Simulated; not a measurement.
The structure in question:

```
Al O
1.0
     2.85567    0.00000    0.00000
    -1.42783    2.47308    0.00000
     0.00000    0.00000    7.66129
Al O
2 3
Cartesian
  0.0000 0.0000 1.3863
  0.0000 0.0000 6.2750
  0.0000 1.6487 2.0533
  1.4278 0.8244 0.0000
  0.0000 1.6487 5.6080
```

Work out the structure from the coordinates.

Formula: Al2O3. The lattice is primitive hexagonal and the space group P-6m2 (No. 187). In the cell are 2 Al, 3 O, which makes 1 formula unit. The coordination shell of Al holds six O in a distorted octahedral arrangement at 1.78 to 2.15 Å. O takes two kinds of site: 2h with three Al in a trigonal pyramidal arrangement at 1.78 Å; 1e with six Al in a trigonal prismatic arrangement at 2.15 Å. The contacts within bonding distance build Al2O3 layers parallel to (001).

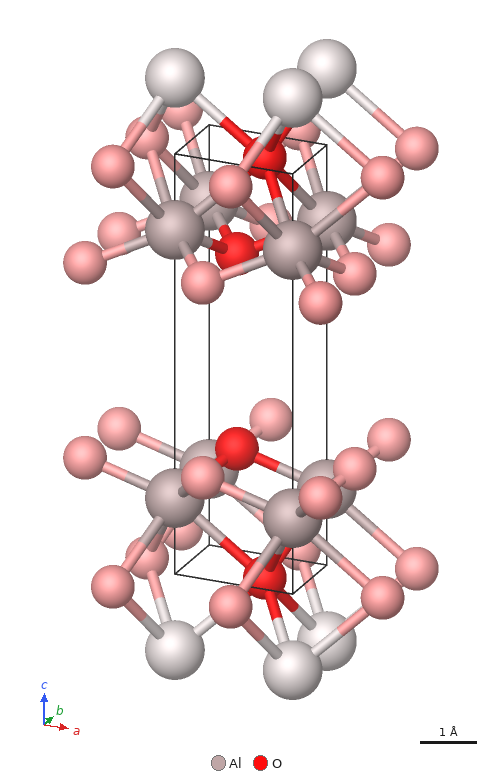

View slightly off an axis, drawn as a ball-and-stick model. The conventional unit cell is drawn as a box. Neighbours across the faces are drawn wherever a bond reaches them, in fainter colours.

The structure was taken from a structure listed in the Materials Project. Earlier steps of the study, as a rule a relaxation of our own, may have changed the cell and positions, so they can lie some per cent off the listed ones. The program was used for an electronic-structure calculation on it.
